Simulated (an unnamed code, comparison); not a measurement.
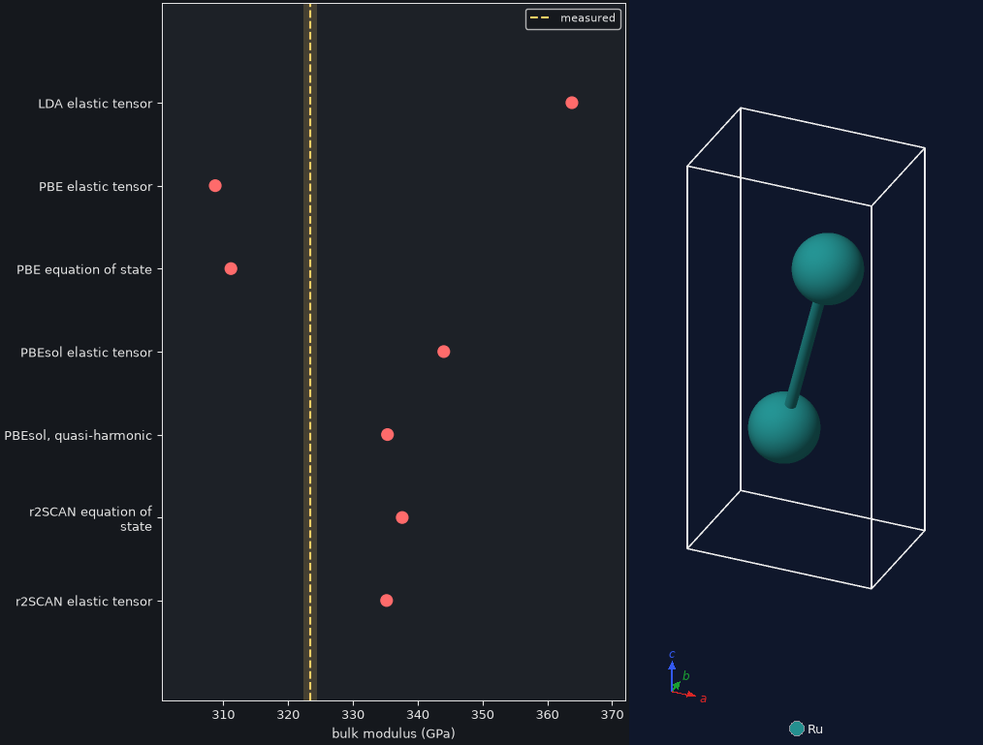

Computed with the unnamed code: density functional and related methods for the ideal system with static nuclei, beside a published experiment.

measurement temperature 300 K.

The given structure:
```
CELL_PARAMETERS angstrom
2.70580 0.00000 0.00000
-1.35290 2.34329 0.00000
0.00000 0.00000 4.28190
ATOMIC_POSITIONS crystal
Ru 0.33333 0.66667 0.25000
Ru 0.66667 0.33333 0.75000
```

**Figure.** Bulk modulus by several levels of theory beside the measured value for Ru (hcp), space group P6_3/mmc (No. 194). The band shows the stated uncertainty of the measurement. The cell is drawn beside the plot.

The measurement: XRD compression curve to 151 GPa; Ru grains in He, ruby gauge.

Settings: LDA elastic tensor: 420 eV, k mesh 18×18×10, own relaxed cell; PBE elastic tensor: 420 eV, k mesh 18×18×10, own relaxed cell; PBE equation of state: 420 eV, k mesh 18×18×10; PBEsol elastic tensor: 420 eV, k mesh 18×18×10, own relaxed cell; PBEsol, quasi-harmonic: 420 eV, k mesh 18×18×10, own relaxed cell; r2SCAN equation of state: 500 eV, k mesh 18×18×10; r2SCAN elastic tensor: 500 eV, k mesh 18×18×10, own relaxed cell.

Where a cell is printed it is the start; the values come from the cell relaxed at the level named.

The measured value is 323.4 ± 1.1 GPa. About equally near: r2SCAN elastic tensor; PBEsol, quasi-harmonic; PBE equation of state; r2SCAN equation of state; PBE elastic tensor. From nearest to farthest: r2SCAN elastic tensor 335.2 (+3.7 %); PBEsol, quasi-harmonic 335.3 (+3.7 %); PBE equation of state 311.2 (−3.8 %); r2SCAN equation of state 337.6 (+4.4 %); PBE elastic tensor 308.8 (−4.5 %); PBEsol elastic tensor 344.0 (+6.4 %); LDA elastic tensor 363.8 (+12 %) (values in GPa). The measurement lies within the span of the levels.

Keep in mind: about the measurement: zero-pressure value from BM3 fit to compression curve; correlated with K0' and dependent on ruby pressure scale; Vinet fit gives 319.1 GPa; about the measurement and the calculation: same quantity from the same compression data with another equation of state; 300 K beside static; runs made as convergence tests (coarser mesh, lower cutoff, thinner slab) are left out here.

Notes kept with the whole set of runs made for this paper; some concern runs or levels that aren't shown here:
- Warning in the output of PBEsol expansion on 18×18×10: WARN: thermal expansion, phonons of cell 6: eigensolver did not converge (k=10): 1 band(s) unlocked after 20 sweeps at ethr=1.00e-12 eV (lowest unlocked band 20, counted from 0; max residual 7.24e-6 eV among the unlocked bands, 7.24e-6 eV over every band)
- Warning in the output of PBEsol expansion on 18×18×10: WARN: thermal expansion: eigensolver_not_converged in the phonons of 6 cells: 6, 7, 8, 9, 10, 11
- Warning in the output of PBE, cutoff lowered to 240 eV elastic on 18×18×10: Warning: basis.ecutwfc = 240 eV is below the records' recommended 420 eV, and the density's cutoff is lower with it unless basis.ecutrho_ratio is high enough to keep the records' density cutoff: compare with a run at a higher cutoff
- The PBE, cutoff lowered to 240 eV energy-volume fit is poor and is not used.
- The crystal is metallic or has a gap under 0.25 eV in these runs, so it is treated with smearing and without the long-range dipole term; phonons and elastic constants depend on mesh and smearing, which were not converged separately.
- The levels marked 'coarse k mesh' or 'cutoff lowered' are unconverged on purpose, to show what the saving costs.
- The program warns that the elastic constants are loosely converged in the runs of PBE, cutoff lowered to 240 eV.
- The runs used are flagged as follows: the settings of the expansion run are coarse (PBEsol expansion on 18×18×10); the cutoff lies below the one recommended for the datasets (PBE, cutoff lowered to 240 eV elastic on 18×18×10); the strain steps of the elastic run disagree (PBE, cutoff lowered to 240 eV elastic on 18×18×10).
- The levels differ in their occupations: smearing of 0.15 eV for PBE, coarse k mesh, PBE, cutoff lowered to 240 eV, LDA, PBE, PBEsol, PBEsol, quasi-harmonic, r2SCAN; smearing of 0.1 eV for PBE, r2SCAN.

Timing: 13 of the runs behind this (unnamed code; inputs of 2 atoms) took 9.4 s to 20 min of wall time each (median 1.8 min), on one thread of various Arm Neoverse and Intel Xeon processors (where recorded). Of these: LDA cell relaxation, 12 s; PBE+D3(BJ) cell relaxation, 34 s; PBEsol cell relaxation, 78 s; LDA elastic-constant run, 4.4 min; PBE elastic-constant run (3 runs), 80 s to 10 min each; r2SCAN elastic-constant run, 20 min. Launch command: `dft run input.yaml --threads 1 --pin off --max-ram 2560MiB --backend cpu --events-out ev --progress --plain --runs-dir out`. This isn't a like-for-like benchmark. Some hosts were shared, and the unnamed code was a development build.
